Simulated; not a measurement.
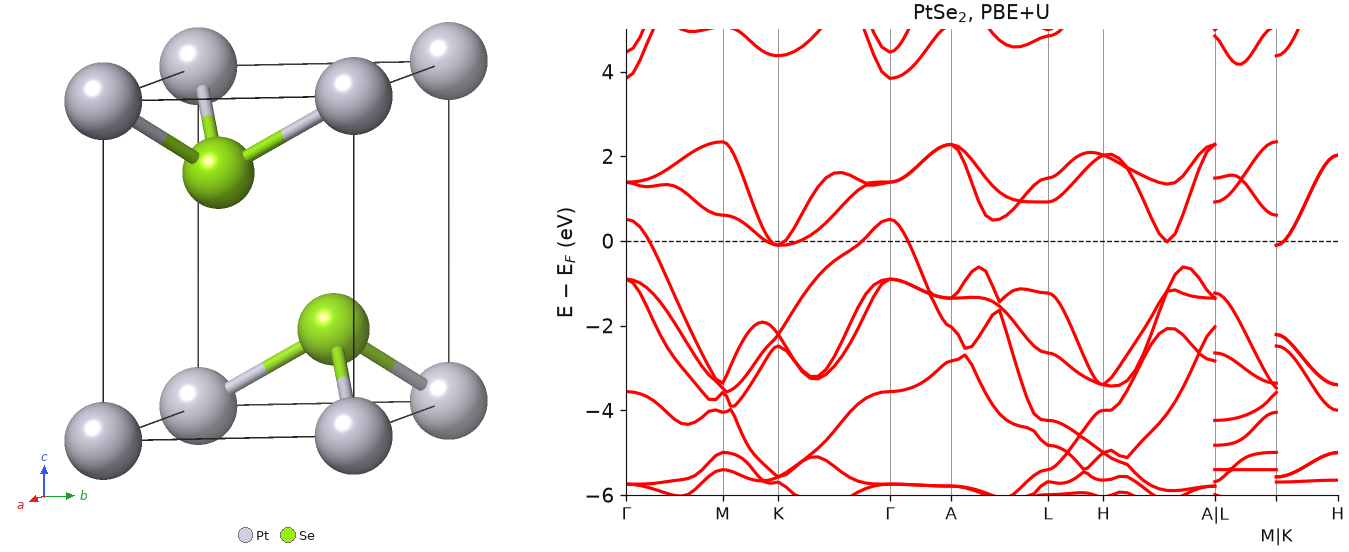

Band structure, beside the structure. Energies are counted from the Fermi level.

System: CdI2-type PtSe₂, space group P-3m1, 3 atoms in the cell.

```cif
data_structure
_symmetry_space_group_name_H-M 'P-3m1'
_symmetry_Int_Tables_number 164
_cell_length_a 3.7240
_cell_length_b 3.7240
_cell_length_c 5.0620
_cell_angle_alpha 90.000
_cell_angle_beta 90.000
_cell_angle_gamma 120.000
_cell_volume 60.80
loop_
_atom_site_label
_atom_site_type_symbol
_atom_site_symmetry_multiplicity
_atom_site_Wyckoff_symbol
_atom_site_fract_x
_atom_site_fract_y
_atom_site_fract_z
_atom_site_occupancy
Pt1 Pt 1 a 0.00000 0.00000 0.00000 1
Se1 Se 2 d 0.66667 0.33333 0.75000 1
```

Method: PBE, Pt d U = 6 eV, built-in PAW, no spin polarisation, no spin-orbit coupling, 8×8×5 k mesh, 420 eV cutoff, Fermi-Dirac smearing of 0.05 eV.

### Metal, semiconductor or insulator?

A metal: bands cross the Fermi level along this path.

### Which levels at M lie nearest to the Fermi level?

At M the nearest levels lie 3.36 eV below and 0.61 eV above the Fermi level.

Spin-orbit coupling is left out, which matters for Pt and Se. The cell is at 8 GPa in this functional. Bands are joined in order of energy, so crossings between the computed points show as kinks or gaps.

Run time: the PBE+U band structure behind this (3 atoms in its input) needed 6.2 s (wall time) on 2 threads of Arm Neoverse V1, with a peak memory of 0.49 GiB. Launch command: `dft run input.yaml --threads 2 --pin off --max-ram 5120MiB --backend cpu --events-out ev --progress --plain --runs-dir out`. The host was shared with other jobs. The program was a development build.
